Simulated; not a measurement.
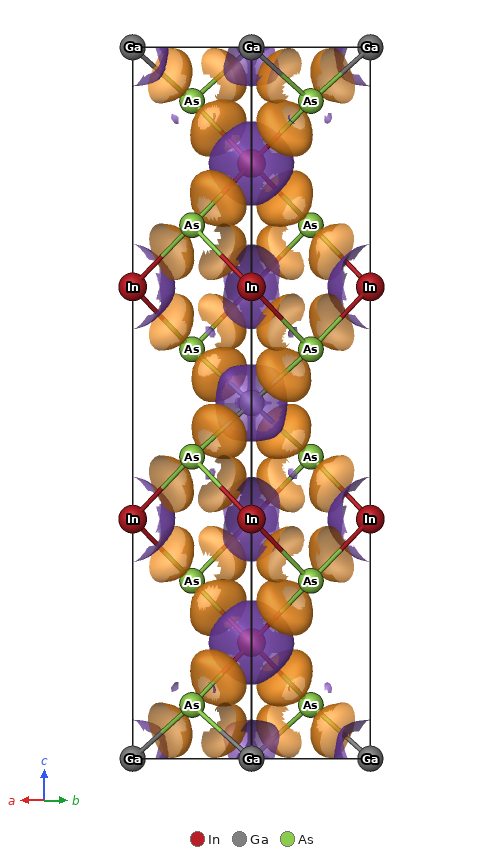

Figure. In$_{2}$GaAs$_{3}$. Bonding charge density, ρ(crystal) − Σ ρ(neutral atoms): orange surfaces at +0.03 and purple ones at −0.03 e/Å³, in the conventional cell seen along [110] (the regions close to the nuclei are left out). Cores are masked to 0.9 Å (In), 0.8 Å (Ga) and 0.8 Å (As).

Space group I-4m2. No gap opens at this level; semilocal functionals can close small gaps. The cell comes from a database of computed structures, not from a measurement.

All numbers below come from an electronic-structure code, DFT PBE, scalar-relativistic, plane waves, PAW.

Core electrons are frozen (PAW), so the fields are smoothed inside the atomic spheres.

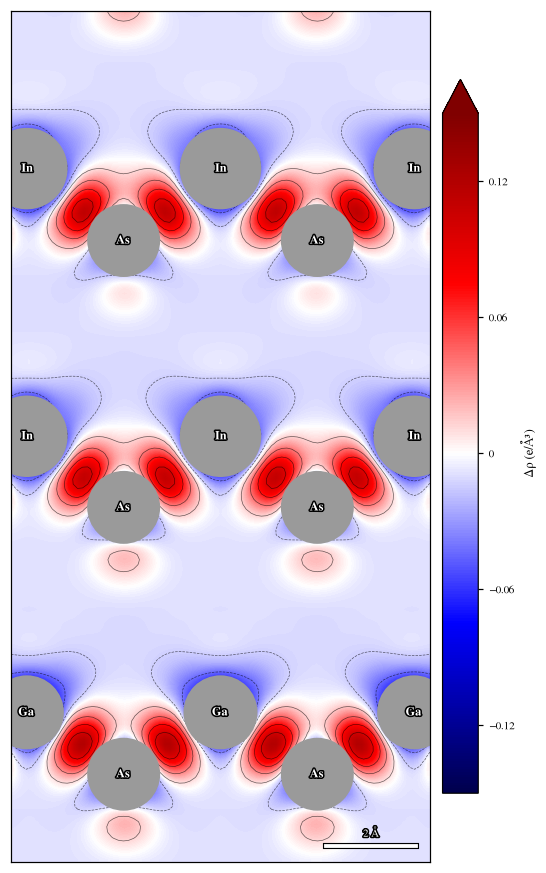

The same field as a map on the (010) plane of the conventional cell, with grey discs over the atomic cores.

Describe the bonding charge.

Answer. As–Ga (2.54 Å): Δρ is +0.11 e/Å³ at the midpoint, with a peak of 0.12 e/Å³ 1.1 Å from As: a build-up of bond charge.
- As–In (2.66 Å): Δρ is +0.09 e/Å³ at the midpoint, with a peak of 0.11 e/Å³ 1.1 Å from As: a build-up of bond charge.
- Over the whole cell, outside the masked cores, the largest gain, 0.12 e/Å³, lies 1.1 Å from an arsenic nucleus and 1.4 Å from a gallium one, and the largest loss lies at the edge of the masked core of Ga.
- In all about 0.24 e an atom is rearranged against the free atoms.
- Bader charges: In +0.73, Ga +0.67 and As −0.71 e.

Run time: 37 s on 2 threads of Intel(R) Xeon(R) 6975P-C (Granite Rapids) (shared host), peak memory 0.81 GiB.
